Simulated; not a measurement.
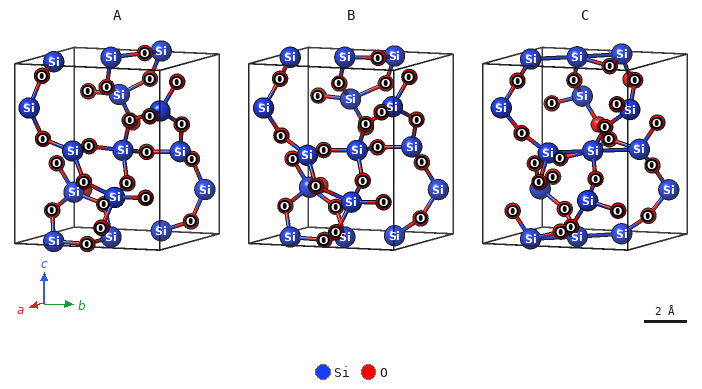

3 geometries from one relaxation of crystalline SiO₂ (set up in P4_12_12), in shuffled order. Style: ball-and-stick. Shown: the cell of the calculation, slightly off an axis.

The calculation used DFT, PBE, plane-wave PAW, default files, scalar-relativistic. (plane-wave cutoff 420 eV; k-point mesh 5 × 5 × 4; occupations fermi dirac; smearing width 0.05 eV; no spin polarisation; atoms relaxed in a fixed cell; force threshold 0.02 eV/Å; at most 60 steps)

### Put them in the order of the run, from the start to the converged end.

C, B, A. They are steps 0, 3, 8, at +907 meV per atom, +140 meV per atom relative to the last. The largest moves, 0.65 Å, are those of O atoms. Largest moves by element: O 0.65 Å, Si 0.45 Å. The lattice vectors keep their values. Among the contacts that change: O–Si 2.483 → 1.645 Å, Si–Si 2.358 → 2.814 Å, O–Si 1.573 → 1.657 Å, O–Si 1.614 → 1.674 Å. New near contacts form: O–Si (2.48 → 1.64 Å). Among the angles between lasting bonds that change: O–Si–O 131.8° → 94.6°, Si–O–Si 155.3° → 126.0°, O–Si–O 107.0° → 134.6°. The space group stays P4_12_12 (No. 92). After 7 accepted moves (8 points after the start) the energy has fallen by 907 meV per atom. Largest force component: 4.2 eV/Å at the start, 0.0094 eV/Å at the end. 1 step only repeated the SCF at the same geometry.

Run time: the run behind this (36 atoms in its input) took 18 min (wall time) on one thread of Intel Xeon Platinum 8259CL (Skylake/Cascade Lake). The command was `dft run input.yaml --threads 1 --pin off --max-ram 3072MiB --backend cpu --events-out ev --progress --plain --runs-dir out`. The host was shared, so the time is rough. The program was a development build.
